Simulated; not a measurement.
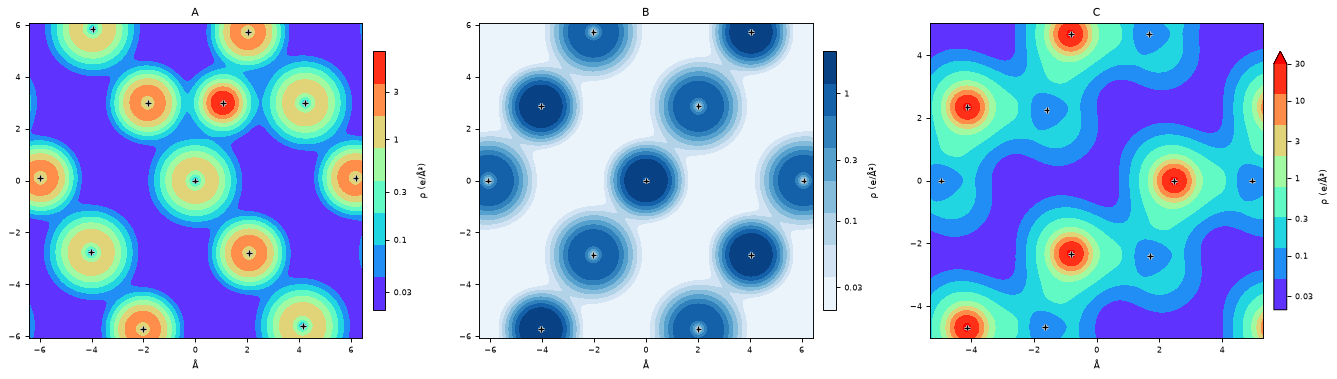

The valence electron density of 3 systems, each on a plane through atoms (crosses mark nuclei in the plane).

Level of theory: DFT PBE, scalar-relativistic, plane waves, PAW.

System 1: Al₁₅As₁₆ (cell charge −3, with a compensating background) (cell with a defect), the (011̄) plane of the calculation cell. The program warned that a starting moment wasn't kept; spin-polarised, but the moments vanished.

System 2: RbBr, the (100) plane of the calculation cell. Space group Fm-3m; a structure from a database of computed crystals, not necessarily the ambient phase.

```xyz
32
Lattice="-7.0129 7.0129 -7.0129 -7.0129 -7.0129 7.0129 7.0129 7.0129 7.0129" Properties=species:S:1:pos:R:3 pbc="T T T"
Rb    0.0000    3.5064    3.5064
Rb    0.0000    0.0000    7.0129
Rb    3.5064    3.5064    7.0129
Rb   -7.0129    3.5064    3.5064
Rb   -3.5064    7.0129    3.5064
Rb   -7.0129    3.5064   -3.5064
Rb    0.0000    7.0129    0.0000
Rb   -3.5064    3.5064    7.0129
Rb   -7.0129    0.0000    0.0000
Rb   -3.5064    3.5064    0.0000
Rb    3.5064    7.0129    3.5064
Rb   -7.0129   -3.5064    3.5064
Rb   -3.5064    0.0000    3.5064
Rb    0.0000    0.0000    0.0000
Rb   -3.5064   -3.5064    7.0129
Rb   -3.5064    7.0129   -3.5064
Br    3.5064    3.5064    3.5064
Br   -3.5064    7.0129    0.0000
Br    0.0000   10.5193    0.0000
Br   -3.5064    3.5064    3.5064
Br    0.0000    7.0129    3.5064
Br   -3.5064    3.5064   -3.5064
Br   -3.5064    0.0000    7.0129
Br    0.0000    3.5064    7.0129
Br   -3.5064    0.0000    0.0000
Br    0.0000    3.5064    0.0000
Br    0.0000    0.0000   10.5193
Br   -3.5064   -3.5064    3.5064
Br    0.0000    0.0000    3.5064
Br  -10.5193    0.0000    0.0000
Br   -7.0129    3.5064    0.0000
Br   -7.0129    0.0000    3.5064
```

System 3: Rb₁₆Br₁₆O (cell with a defect), the (11̄0) plane of the calculation cell. 

```
CELL_PARAMETERS angstrom
-7.01287 7.01287 -7.01287
-7.01287 -7.01287 7.01287
7.01287 7.01287 7.01287
ATOMIC_POSITIONS crystal
Rb 0.23840 0.23840 0.48840
Rb 0.00000 0.50539 0.50226
Rb 0.00000 0.25226 0.75539
Rb 0.74774 0.74774 0.50314
Rb 0.74686 0.49461 0.74461
Rb 0.74774 0.25314 0.99774
Rb 0.50539 0.00000 0.50226
Rb 0.49461 0.74686 0.74461
Rb 0.49461 0.49461 0.99686
Rb 0.50539 0.25226 0.25000
Rb 0.25226 0.00000 0.75539
Rb 0.25314 0.74774 0.99774
Rb 0.25226 0.50539 0.25000
Rb 0.00000 0.00000 0.01160
Rb 0.00000 0.76160 0.25000
Rb 0.76160 0.00000 0.25000
Br 0.00000 0.00000 0.51160
Br 0.75322 0.24974 0.49974
Br 0.75026 0.00000 0.75348
Br 0.49652 0.49652 0.49678
Br 0.49652 0.24678 0.74652
Br 0.50348 0.00000 0.00026
Br 0.24974 0.75322 0.49974
Br 0.24678 0.49652 0.74652
Br 0.24974 0.24974 0.00322
Br 0.26160 0.00000 0.25000
Br 0.00000 0.75026 0.75348
Br 0.00000 0.50348 0.00026
Br 0.00000 0.26160 0.25000
Br 0.73840 0.73840 0.98840
Br 0.75026 0.50348 0.25000
Br 0.50348 0.75026 0.25000
O 0.00000 0.00000 0.25000
```

Question: Match each panel to its system.

Answer: Panel A is system 3, Rb₁₆Br₁₆O: the plane holds Rb, Br and O. Rb–O (2.90 Å): ρ is about 0.11 e/Å³ halfway. Panel B is system 2, RbBr: the plane holds Rb and Br. Rb–Br (3.51 Å): ρ is about 0.07 e/Å³ halfway. Panel C is system 1, Al₁₅As₁₆: the plane holds Al and As. Al–As (2.49 Å): the density is about 0.46 e/Å³ at the midpoint.

Wall time of the runs: PBE single point (32 atoms), 10 s; PBE relaxation (2 runs, 31 to 33 atoms), 1.7 to 1.8 min each. They ran on 4 threads of Arm Neoverse V1 or Arm Neoverse V2. Launch command: `dft run input.yaml --threads 4 --pin off --max-ram 6144MiB --backend cpu --events-out ev --progress --plain --runs-dir out`. Each time covers all that its run computed. The hosts were shared, so the times are rough. The program was a development build.
